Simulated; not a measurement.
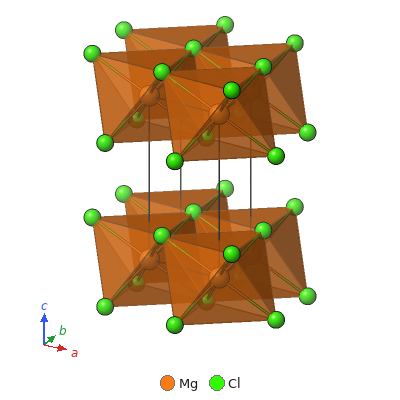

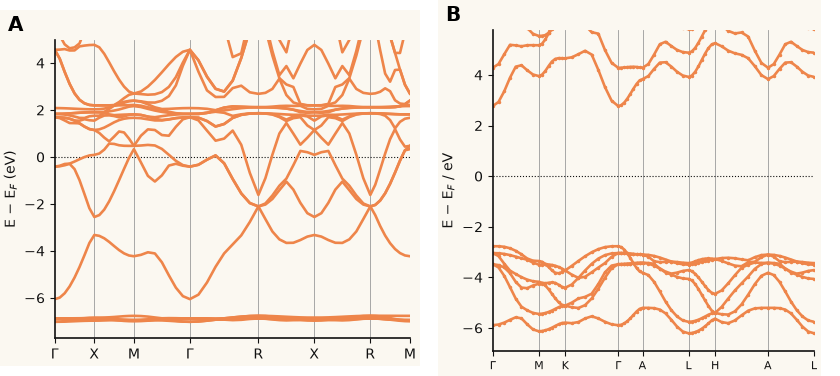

The first picture shows a structure, the second two computed band structures of different materials (energies from the Fermi level, put mid-gap where there is a gap). The structure was calculated with DFT, PBE, PAW with the program's default frozen-core files, scalar-relativistic, no spin polarisation.

### Which plot belongs to the structure shown?

B. The structure is MgCl2, space group P-3m1 (No. 164), 3 atoms in the cell, and the calculation gives a gap of 5.5 eV. The other plot: A is LaZn, space group Pm-3m (No. 221), 2 atoms in the cell (PBE, metal).

Run times: of two timed runs behind this (inputs of 2 to 3 atoms), the shorter took 13 s of wall time and the longer 17 s, on one thread (processor not recorded). The program was a development build.
